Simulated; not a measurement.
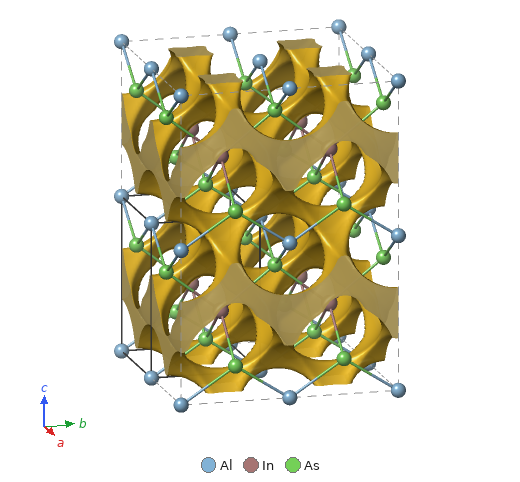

The yellow surface encloses the points that the centre of a probe sphere of radius 0.80 Å can occupy in AlInAs2 (P-4m2), computed on a grid of about 0.12 Å (2×2×2 cells shown, view slightly off an axis; pale faces close the region where the box cuts it).

Atoms are hard spheres with covalent radii (Cordero): Al 1.21 Å, In 1.42 Å, As 1.19 Å.

Origin of the cell: coordinates from a relaxation with DFT PBE, scalar-relativistic, plane waves, PAW.

```cif
data_structure
_symmetry_space_group_name_H-M 'P-4m2'
_symmetry_Int_Tables_number 115
_cell_length_a 4.2032
_cell_length_b 4.2032
_cell_length_c 5.9609
_cell_angle_alpha 90.000
_cell_angle_beta 90.000
_cell_angle_gamma 90.000
_cell_volume 105.31
loop_
_atom_site_label
_atom_site_type_symbol
_atom_site_symmetry_multiplicity
_atom_site_Wyckoff_symbol
_atom_site_fract_x
_atom_site_fract_y
_atom_site_fract_z
_atom_site_occupancy
Al1 Al 1 a 0.00000 0.00000 0.00000 1
In1 In 1 c 0.50000 0.50000 0.50000 1
As1 As 2 g 0.00000 0.50000 0.22822 1
```

Do these regions connect?

Answer. Where they connect, they form a three-dimensional network.

What share of the cell can the probe's centre reach?

Answer. About 11 % of the volume (12 Å³ of 105.3 Å³).

Give the largest included and the largest free sphere.

Answer. The largest sphere that fits anywhere has a diameter of 2.93 Å; the largest that can travel through the crystal, about 2.2 Å.

How does the connectivity change as the probe shrinks?

Answer. Below a radius of about 1.11 Å the space forms a two-dimensional network in layers parallel to (001). Below a radius of about 1.08 Å the space forms a three-dimensional network. These are grid estimates, good to about 0.05 Å.

Time and hardware: the PBE cell relaxation behind this (8 atoms in its input) took 40 s on one thread of Intel Xeon 6975P-C (Granite Rapids), with a peak memory of 0.65 GiB. Launch command: `dft run input.yaml --threads 1 --pin off --max-ram 2560MiB --backend cpu --events-out ev --progress --plain --runs-dir out`. The host was shared with other jobs. The program was a development build.
